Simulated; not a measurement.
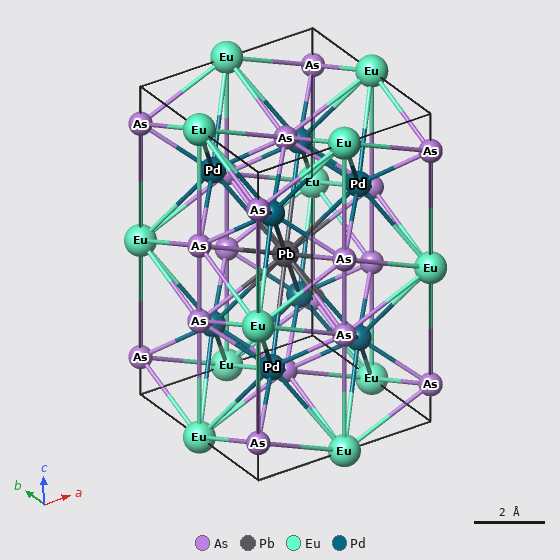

Crystal structure, ball-and-stick style, seen from a general direction. The supercell is drawn as a box. The host is EuAs₂Pd₂, in a cell of 20 sites, and the cell is neutral.

What kind of defect was put in?

Lead on an europium site (a substitutional impurity). It is bonded to eight As and eight Pd (about 3.3 Å to As, 3.3 Å to Pd). Not all metal-metal contacts are counted.

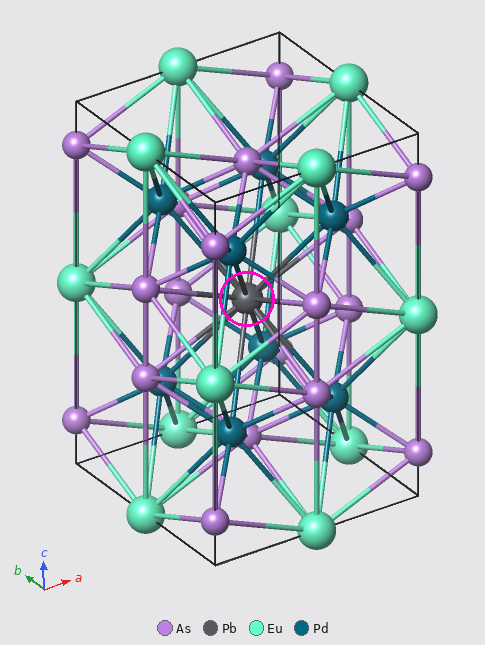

The same cell with a ring at the defect's site.

The atoms were relaxed in the host's cell with DFT PBEsol, scalar-relativistic, plane waves, PAW.

Run time: the PBEsol relaxation behind this took 51 s of wall time on 8 threads of Intel Xeon 6975P-C (Granite Rapids). Shared machine; development build.
